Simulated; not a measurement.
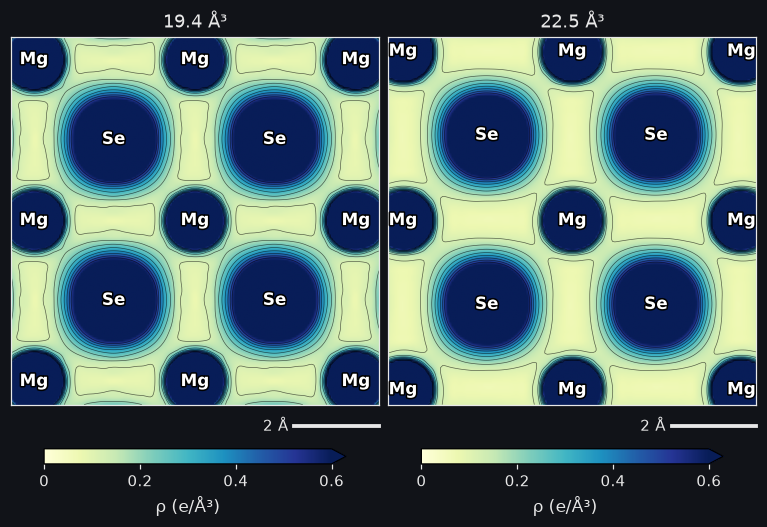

MgSe. The valence charge density (pseudo) of cells scaled evenly to different volumes (given per atom above each panel), on the (001) plane of each (indices in the axes of the cell below), at one length scale and on one colour scale.

All numbers below come from DFT PBE, scalar-relativistic, plane waves, PAW.

In a PAW calculation such maps are meaningful between the atoms, not at the nuclei.

The largest cell:

```
Mg Se
1.0
     0.00000   -2.82327   -2.82327
     0.00000    2.82327   -2.82327
     5.64654    0.00000    0.00000
Mg Se
2 2
Direct
  0.52511 0.47489 0.50000
  0.97489 0.02511 0.00000
  0.47922 0.52078 0.00000
  0.02078 0.97922 0.50000
```

| volume (Å³/atom) | Mg–Se contact in the plane (Å) | ρ at its midpoint (e/Å³) | pressure (GPa) | gap on the mesh (eV) | 
| --- | --- | --- | --- | --- |
| 19.37 | 2.686 | 0.272 | 5.3 | 1.81 | 
| 21.42 | 2.777 | ? | ? | ? | 
| 22.50 | 2.823 | 0.221 | −3.9 | 1.57 | 

**What values belong in the row with question marks?**

Over the known rows ln ρ falls by 1.52 per Å of Mg–Se distance (the line through the two), which gives 0.237 e/Å³ at 2.777 Å; the calculation gives 0.237 e/Å³. For the pressure, a straight line in volume between the neighbouring rows gives −0.7 GPa; the calculation gives −1.5, lower because pressure rises ever faster on compression. For the gap on the mesh, a straight line in volume between the neighbouring rows gives 1.65 eV; the calculation gives 1.65.

Time and hardware: 3 timed runs behind this (PBE single point; inputs of 4 atoms) took 32 to 39 s of wall time each, on one thread of Arm Neoverse N1. Launch command: `dft run input.yaml --threads 1 --pin off --max-ram 2048MiB --backend cpu --events-out ev --progress --plain --runs-dir out`. The hosts were shared, so the times are rough. The program was a development build.
